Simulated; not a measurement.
Take the following structure.

```yaml
crystal:
  lattice:
    - [2.76637, 0.00000, 0.00000]
    - [0.00000, 2.90823, 0.00000]
    - [0.00000, 0.00000, 4.05910]
  atoms:
    - { symbol: Ti, position: [0.00000, 0.00000, 0.00000] }
    - { symbol: Al, position: [0.50000, 0.50000, 0.50000] }
```

Q: Before looking at a picture, describe the arrangement of atoms.

A: The solid is TiAl. The structure has Pmmm (No. 47) symmetry and a primitive orthorhombic lattice. There are 2 atoms in the cell: 1 Ti, 1 Al.

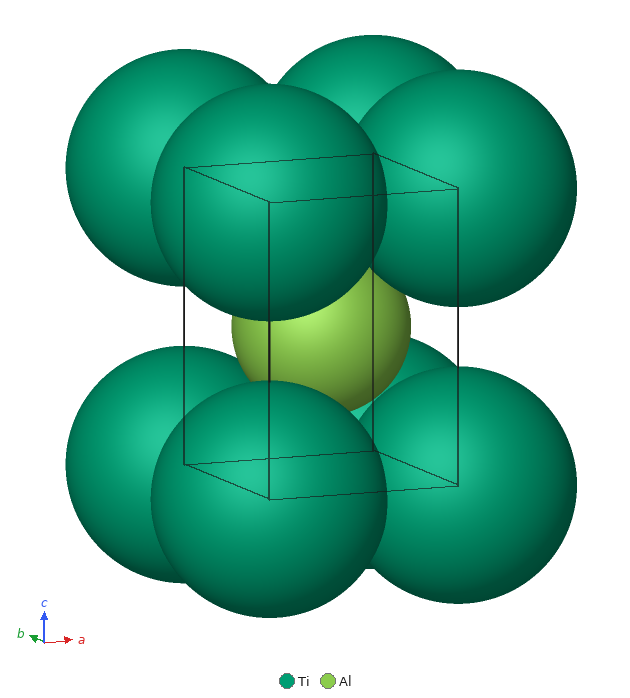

Crystal structure, space-filling style, seen slightly off an axis. Thin lines show the conventional unit cell, with boundary atoms drawn in all their periodic places.

It goes back to a structure as deposited in the Crystallography Open Database. The cell was then strained or its atoms displaced on purpose. The program was used for an electronic-structure calculation on it.

Time and hardware: the r2SCAN single point behind this (2 atoms in its input) took 77 s (wall time) on one thread of Intel Xeon at 2.5 GHz (Skylake/Cascade Lake), with a peak memory of 0.63 GiB. The host was shared with other jobs. The program was a development build.
